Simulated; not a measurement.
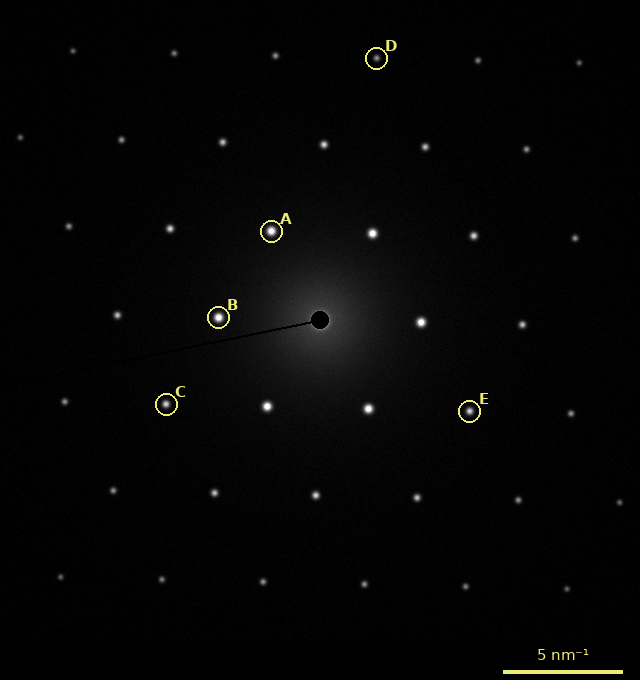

Kinematic zone-axis pattern, calculated for 120 keV electrons with B = 0.5 Å². The zone axis points towards the electron source and the pattern is seen from the source side.

Crystal: Nb, space group Im-3m (No. 229), a = 3.310 Å. Structure: the geometry relaxed with DFT PBE, scalar-relativistic, plane waves, PAW.

Spot A is indexed -1 0 1 and spot B 0 -1 1.

Index the other marked spots.

Answer. C = −A + 2B = 1 -2 1 (d = 1.351 Å). D = 3A − 2B = -3 2 1 (d = 0.885 Å). E = −A − B = 1 1 -2 (d = 1.351 Å).

Find the zone axis.

Answer. The cross product of A and B is parallel to [111]; every spot obeys hu + kv + lw = 0.

What are the spacings of A and B and the angle between them?

Answer. d(A) = 2.340 Å, d(B) = 2.340 Å, and the angle is 60.0°.

Run time: the PBE cell relaxation behind this needed 9.5 s (wall time) on one thread (processor not recorded). The program was a development build.
